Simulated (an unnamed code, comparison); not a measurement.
System: SnSe₂ (1T, CdI2-type), space group P-3m1 (No. 164).

Starting cell:
```xyz
3
Lattice="3.8110 0.0000 0.0000 -1.9055 3.3004 0.0000 0.0000 0.0000 6.1360" Properties=species:S:1:pos:R:3 pbc="T T T"
Sn    0.0000    0.0000    0.0000
Se    0.0000    2.2003    1.5279
Se    1.9055    1.1001    4.6081
```

Calculation (unnamed code): density functional and related methods for the ideal system with static nuclei, beside a published experiment.

The measurement: low-temperature heat capacity; parent compound.

Settings: LDA: 420 eV, k mesh 12×12×6, own relaxed cell; PBE+D3(BJ): 420 eV, k mesh 12×12×6, own relaxed cell; PBEsol: 420 eV, k mesh 12×12×6, own relaxed cell; r2SCAN+D3(BJ): 500 eV, k mesh 9×9×6, own relaxed cell.

Where a cell is printed it is the start; the values come from the cell relaxed at the level named.

What does the calculation give for the elastic Debye temperature by several levels of theory beside the measured value? The cases: LDA; PBE+D3(BJ); PBEsol; r2SCAN+D3(BJ).

The measured value is 180 K. Nearest: r2SCAN+D3(BJ). From nearest to farthest: r2SCAN+D3(BJ) 183.8 (+2.1 %); PBE+D3(BJ) 188.8 (+4.9 %); LDA 189.1 (+5.0 %); PBEsol 162.2 (−9.9 %) (values in K). The measurement lies within the span of the levels.

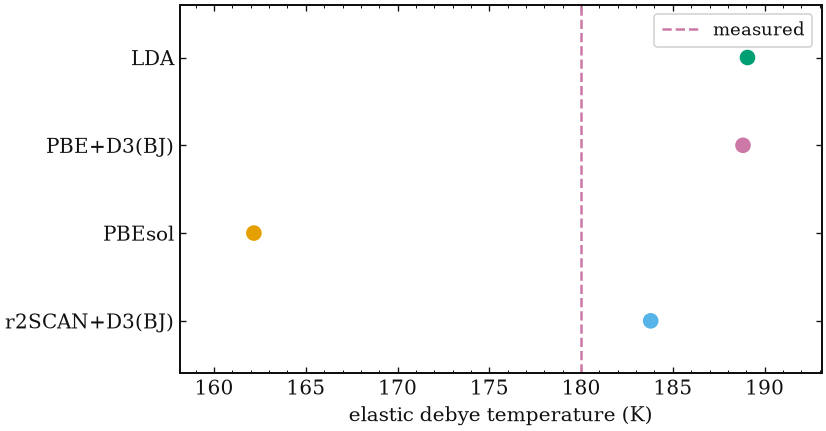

Caveats: about the measurement: derived from the fitted T^3 heat capacity coefficient, counting all atoms in the formula unit; about the measurement and the calculation: both are the low-temperature acoustic limit counting all atoms, one from the T³ heat capacity and the other from elastic constants; runs made as convergence tests (coarser mesh, lower cutoff, thinner slab) are left out here.

Notes kept with the whole set of runs made for this paper; some concern runs or levels that aren't shown here:
- Warning in the output of r2SCAN+D3(BJ) probe on 6×6×4, r2SCAN+D3(BJ) relax on 9×9×6, r2SCAN+D3(BJ) tight on 9×9×6, r2SCAN+D3(BJ) elastic on 9×9×6: Warning: the engine holds no damping parameters fitted to this dispersion correction and functional, so the run takes those fitted to r2scan beside the three-body term, which d3bj leaves out (hamiltonian.dispersion, under Limitations)
- Warning in the output of PBE+D3(BJ), cutoff lowered to 240 eV probe on 6×6×4, PBE+D3(BJ), cutoff lowered to 240 eV prerelax on 6×6×4, PBE+D3(BJ), cutoff lowered to 240 eV relax on 9×9×6, PBE+D3(BJ), cutoff lowered to 240 eV relax on 12×12×6, PBE+D3(BJ), cutoff lowered to 240 eV tight on 12×12×6: Warning: basis.ecutwfc = 240 eV is below the records' recommended 420 eV, and the density's cutoff is lower with it unless basis.ecutrho_ratio is high enough to keep the records' density cutoff: compare with a run at a higher cutoff
- Left out of the tables, 2 results of cheap methods: PBE, minimal Gaussian basis [CP2K] bulk modulus (its energy-volume points fit no smooth curve near the reference volume); PBE, minimal Gaussian basis [CP2K] bulk modulus (its energy-volume points fit no smooth curve near the reference volume).
- The PBE+D3(BJ) energy-volume fit is poor and is not used.
- The PBE+D3(BJ), coarse k mesh energy-volume fit is poor and is not used.
- The r2SCAN energy-volume fit is poor and is not used.
- The levels marked 'coarse k mesh' or 'cutoff lowered' are unconverged on purpose, to show what the saving costs.
- The runs used are flagged as follows: the dispersion damping is borrowed from a related functional (r2SCAN+D3(BJ) probe on 6×6×4, r2SCAN+D3(BJ) relax on 9×9×6, r2SCAN+D3(BJ) tight on 9×9×6, r2SCAN+D3(BJ) elastic on 9×9×6); the cutoff lies below the one recommended for the datasets (PBE+D3(BJ), cutoff lowered to 240 eV probe on 6×6×4, PBE+D3(BJ), cutoff lowered to 240 eV prerelax on 6×6×4, PBE+D3(BJ), cutoff lowered to 240 eV relax on 9×9×6, PBE+D3(BJ), cutoff lowered to 240 eV relax on 12×12×6).
- Finished on this crystal but giving none of the quantities compared: G0W0 on PBE, dielectric-dependent PBE0, Hartree-Fock, r2SCANh.
- A r2SCAN run 'dielectric' ended as timeout; a repeat with other settings finished and is the one used.
- A PBEsol run 'phonons by linear response' ended as crashed; a repeat with other settings finished and is the one used.

Run times: 38 of the runs behind this (unnamed code; inputs of 3 atoms) needed 1.3 s to 10 min of wall time each (median 20 s), on 1 to 2 threads of various AMD EPYC, Arm Neoverse and Intel Xeon processors. Among them: LDA single point, 1.7 s on 2 threads; r2SCAN single point, 4.1 s on 2 threads; r2SCAN cell relaxation (3 runs), 3.9 to 94 s each on 2 threads; PBE cell relaxation, 72 s on 2 threads; LDA elastic-constant run, 3.8 min on 2 threads; r2SCAN+D3(BJ) elastic-constant run, 10 min on 2 threads. Launch command of the longest: `dft run input.yaml --threads 2 --pin off --max-ram 5120MiB --backend cpu --events-out ev --progress --plain --runs-dir out`. Each time covers all that its run computed. The hosts were shared, and the unnamed code was a development build.
